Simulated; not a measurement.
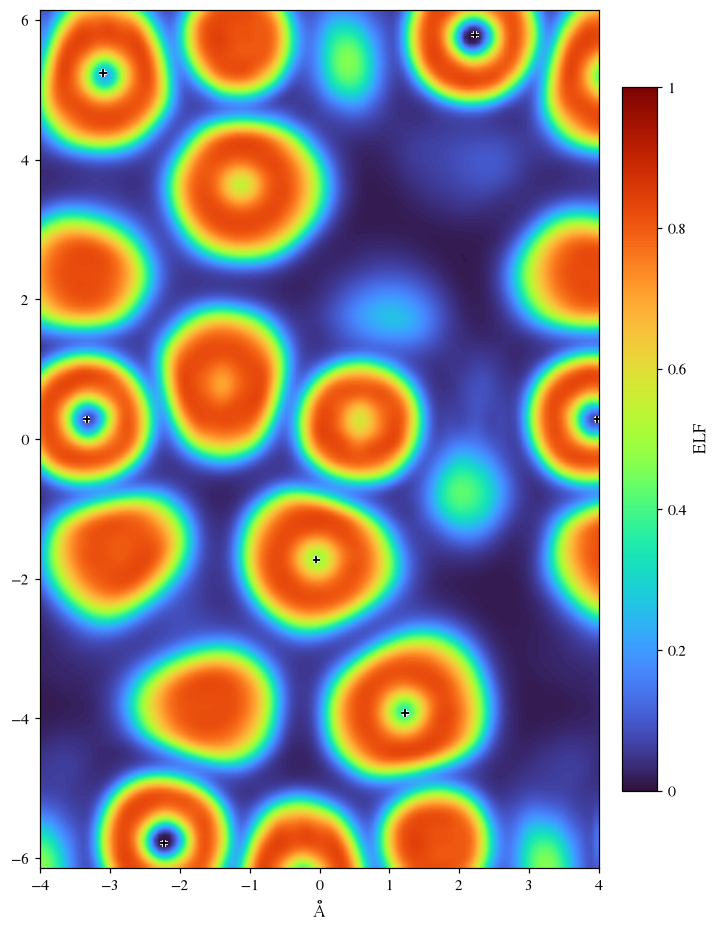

The electron localisation function on a plane through atoms (crosses mark nuclei in the plane).

These are results of DFT PBEsol, scalar-relativistic, plane waves, PAW, not measurements.

Candidates:
A. AlNi₃, a = 3.52 Å, b = 3.52 Å, c = 7.04 Å, α = 90.00°, β = 90.00°, γ = 90.00°. Space group Pm-3m; a cell that goes back to a database of computed crystals (as listed there, or changed since), not necessarily the ambient phase; spin-polarised.
B. ZrO₂, a = 6.73 Å, b = 7.31 Å, c = 7.31 Å, α = 90.92°, β = 116.26°, γ = 116.26°. Space group P2₁/c; a cell that goes back to a database of computed crystals (as listed there, or changed since), not necessarily the ambient phase.
C. In₃GaN₄, a = 3.45 Å, b = 3.45 Å, c = 11.23 Å, α = 90.00°, β = 90.00°, γ = 120.00°. Space group P3m1; a cell that goes back to a database of computed crystals (as listed there, or changed since), not necessarily the ambient phase.

### Which candidate gave the map?

Candidate B: ZrO₂ on the (110) plane of the calculation cell, which holds Zr and O.

Wall times: PBEsol single point (2 runs, 8 to 24 atoms), 2.7 to 72 s each on 2 to 4 threads; PBEsol cell relaxation (8 atoms), 2 min on 2 threads. They ran on various Arm Neoverse and Intel Xeon processors. This isn't a like-for-like benchmark. The hosts were shared with other jobs. The program was a development build.
